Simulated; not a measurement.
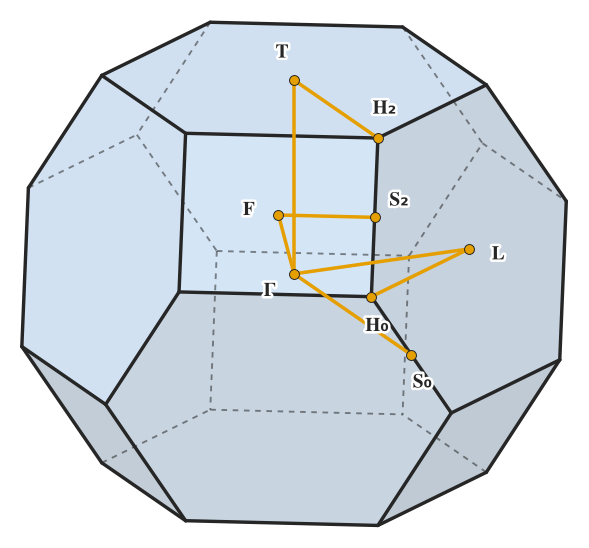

The figure shows the first Brillouin zone with its special points and a band path. Crystal: LiNbF6, the input geometry of an electronic-structure calculation (not necessarily at equilibrium). Geometry calculated from the standardised cell; symmetry tolerance 0.002 Å.

Labels and path follow the convention of Hinuma et al. (2017), as computed by seekpath.

> What lattice type do the shape and the labels point to?

A rhombohedral lattice (hR; extended symbol hR1). The zone is a truncated octahedron in its combinatorial type: 14 faces (6 with 4 edges, 8 with 6 edges), 36 edges, 24 vertices.

> Write the standard path through the labelled points.

Γ–T–H₂ | H₀–L–Γ–S₀ | S₂–F–Γ

Run time: the PBEsol single point behind this (16 atoms in its input) needed 3.1 s of wall time on 4 threads (processor not recorded). The program was a development build.
